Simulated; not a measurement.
## AlN: 5 runs along one coordinate

System: AlN (Pm, 8 atoms in the cell).
Method: DFT PBE, scalar-relativistic, plane waves, PAW, PAW set soft_1, no spin polarisation.

The 5 runs differ only in the geometry, by a shift of atoms along one path in a fixed cell. The shift s is measured from run 3: Al1 moves along the Cartesian direction (1.00, 0.00, 0.00). The structure derives from a Materials Project entry.

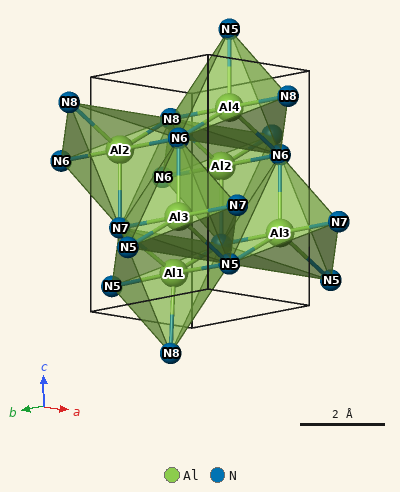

Figure 1. The structure of run 3 (polyhedral view of the cell of the calculation, seen at an oblique angle; polyhedra are completed across the faces of the cell; atoms are numbered from 1 in the order of the input).

**Input of run 3**
```yaml
crystal:
  lattice:
    - [-1.6567491617, 2.8695737234, 0.0]
    - [0.0, 0.0, 4.1874629526]
    - [4.970247485, 2.8695737234, 0.0]
  atoms:
    - { symbol: Al, position: [0.5329317206, 0.75, 0.1776439069] }
    - { symbol: Al, position: [0.0, 0.75, 0.6666666667] }
    - { symbol: Al, position: [0.0, 0.25, 0.3333333333] }
    - { symbol: Al, position: [0.5, 0.25, 0.8333333333] }
    - { symbol: "N", position: [0.5, 0.25, 0.1666666667] }
    - { symbol: "N", position: [0.0, 0.25, 0.6666666667] }
    - { symbol: "N", position: [0.0, 0.75, 0.3333333333] }
    - { symbol: "N", position: [0.5, 0.75, 0.8333333333] }
basis:
  ecutwfc: 420
kpoints:
  mp_grid: { grid: [8, 6, 4] }
hamiltonian:
  xc: pbe
  pseudopotentials: { kind: paw, paw: { folder: soft_1 } }
scf:
  occupations: { method: gaussian, width: 0.05 }
output:
  forces: true
  stress: true
  eigenvalues: true
```

Command:
```bash
dft run input.yaml --threads 2 --pin off --max-ram 4096MiB --backend cpu --events-out ev --progress --plain --runs-dir out
```

Run 4 differs from it as follows:
```diff
-    - { symbol: Al, position: [0.5329317206, 0.75, 0.1776439069] }
+    - { symbol: Al, position: [0.5139185828, 0.75, 0.1966570446] }
```

**Results, with one run withheld**

```csv
run,shift s of Al1 (Å),"free energy per atom, from the lowest run given (meV)",pressure (GPa),gap on the mesh (eV),force along the path (eV/Å)
1,−0.2520,53.07,2.44,3.04,3.865
2,−0.1260,10.50,1.13,3.21,1.624
3,0.0000,0.00,0.73,3.23,−0.253
4,0.1260,?,?,?,?
5,0.2520,65.30,2.53,2.90,−4.018
```

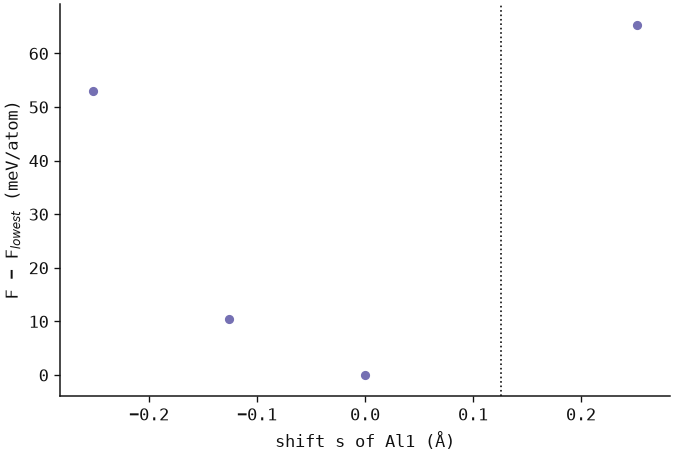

Figure 2. Free energy per atom of the runs given; the dotted line marks run 4.

Estimate the energy of run 4 from the others.

A quadratic polynomial in the coordinate, fitted to the 4 runs given, misses them by at most 0.72 meV per atom. With x = s + 0.0315, it reads F = −0.39564 − 34.181 x + 939.08 x² (meV per atom). At run 4 it gives 17.52 meV per atom, and the run itself gives 18.01. The slope of the fit gives a force −dF/ds of −2.093 eV/Å along the path (summed over the atoms that move), and the printed forces give −2.042 eV/Å. The fit has its minimum at s = −0.0133 Å. The gap on the mesh lies between 2.90 eV (run 5) and 3.23 eV (run 3); run 4 has 3.10 eV. These are gaps of this functional on this mesh, which can miss the band edges; they aren't the measured gap.

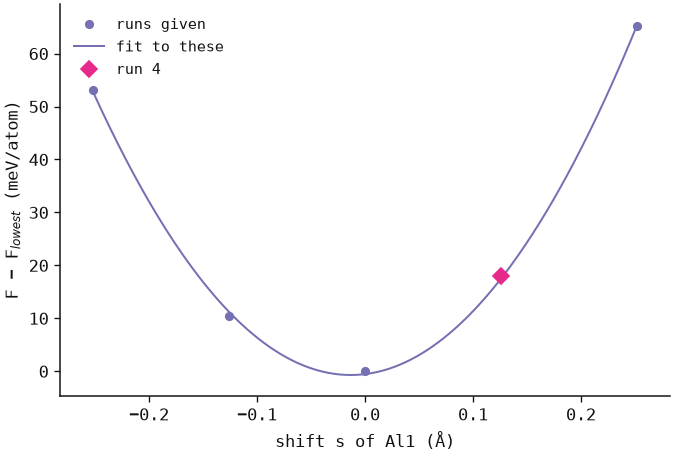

Figure 3. The fit and the withheld run.

**Output, shortened to warnings, some set-up lines, iterations and results (run 4)**
```
Basis set: ecut = 420 eV, 1537 PW (Γ), exchange–correlation on 48×60×80 points (8 copies of the dense FFT grid, shifted against one another)
Symmetry: 2 space group operations
k-points: 72 of 192 (time reversal used)
Initial density: superposition of atomic densities (chi_scale 0.1, normalization cell, long waves kept (reshape's long-wave potential 0.02 eV rms))
[...]
SCF iter   1: F=—  HF=-3701.338382 eV  |F-HF|=—  |Δ(HF+E_count)|=         —  Δρ=1.37e-1  dr2=1.82e1  ethr=3.10e-3  ⟨swp⟩=7.1  Hψ=8822  notcnv=0  defer=2
SCF iter   2: F=—  HF=-3696.012013 eV  |F-HF|=—  |Δ(HF+E_count)|=    5.33e0  Δρ=3.51e-2  dr2=7.49e-1  ethr=3.10e-3  ⟨swp⟩=3.1  Hψ=4088  notcnv=0  defer=263
SCF iter   3: F=—  HF=-3695.833597 eV  |F-HF|=—  |Δ(HF+E_count)|=   1.78e-1  Δρ=1.36e-2  dr2=8.74e-2  ethr=2.34e-3  ⟨swp⟩=1.5  Hψ=2006  notcnv=0  defer=263
SCF iter   4: F=—  HF=-3695.821453 eV  |F-HF|=—  |Δ(HF+E_count)|=   1.21e-2  Δρ=9.93e-4  dr2=2.33e-3  ethr=2.73e-4  ⟨swp⟩=3.0  Hψ=2630  notcnv=0  defer=263
SCF iter   5: F=—  HF=-3695.820785 eV  |F-HF|=—  |Δ(HF+E_count)|=   6.68e-4  Δρ=3.72e-4  dr2=4.45e-5  ethr=7.28e-6  ⟨swp⟩=2.0  Hψ=2275  notcnv=0  defer=191
SCF iter   6: F=—  HF=-3695.820760 eV  |F-HF|=—  |Δ(HF+E_count)|=   2.48e-5  Δρ=7.24e-5  dr2=1.41e-6  ethr=1.39e-7  ⟨swp⟩=2.0  Hψ=2487  notcnv=0  defer=191
SCF iter   7: F=-3695.820761 eV  HF=-3695.820761 eV  |F-HF|=1.03e-8  |Δ(HF+E_count)|=   9.42e-7  Δρ=8.08e-6  dr2=3.80e-8  ethr=3.13e-10  ⟨swp⟩=11.6  Hψ=9231  notcnv=0
SCF 1 converged in 7 iterations: F = -3695.820761 eV  dr2 = 3.80e-8
SCF converged after 7 iterations
Free energy (F): -3695.820761 eV
Harris-Foulkes:  -3695.820761 eV  (|F-HF|=1.03e-8)
Internal energy: -3695.820761 eV  (E = F + TS)
E sigma→0 (E₀):  -3695.820761 eV
Fermi energy:    10.541463 eV
--- Per-component energies (eV) ---
  E_band       = 80.166443
  E_kinetic    = 630.333395
  E_local      = -815.995128  (includes V_loc(G=0)·N_el)
  E_nonlocal   = 175.721028
  E_hartree    = 307.799602
  E_xc         = -397.518870
  E_vxc        = -429.973115  (∫ρ·V_xc dr)
  E_paw        = -2390.506888  (= ΣΔE_a)
  E_vpaw       = -95.520809  (= ΣTr[D̂ρ^β])
  E_aug_tail   = 0.003475  (compensation charges beyond the density's cutoff)
  E_ewald      = -1205.657375
  E_smearing   = -0.000000  (= −TS)
  E_closure    = 0.000000  (closes the sum)
  Σ components = -3695.820761   (vs F -3695.820761, Δ=0.00e0)
--- Forces (eV/Å), atoms counted from 1 ---
  atom   1  Al    -2.04191762    -2.61266212     0.00000000
  atom   2  Al     0.74536519     0.45239103     0.00000000
  atom   3  Al    -0.02289859     0.12712223     0.00000000
  atom   4  Al     0.15056205     0.06412535     0.00000000
  atom   5  N      0.59656387     0.45172538     0.00000000
  atom   6  N     -0.30678557    -0.16956925     0.00000000
  atom   7  N      0.44088441     1.35568507     0.00000000
  atom   8  N      0.43824643     0.33121823     0.00000000
  max |Σ_I F_I| component: 3.59e-5 eV/Å
--- Stress (GPa, compression-positive) ---
       -1.281781      -2.317192       0.000000
       -2.317169       4.762935       0.000000
        0.000000       0.000000       0.035265
  P = ⅓ Tr σ = 1.1721 GPa (11.721 kbar)
```

Time and hardware: 5 timed runs behind this (PBE single point; inputs of 8 atoms) needed 11 s of wall time each, on 2 threads of Arm Neoverse N1. The hosts were shared, so the times are rough. The program was a development build.
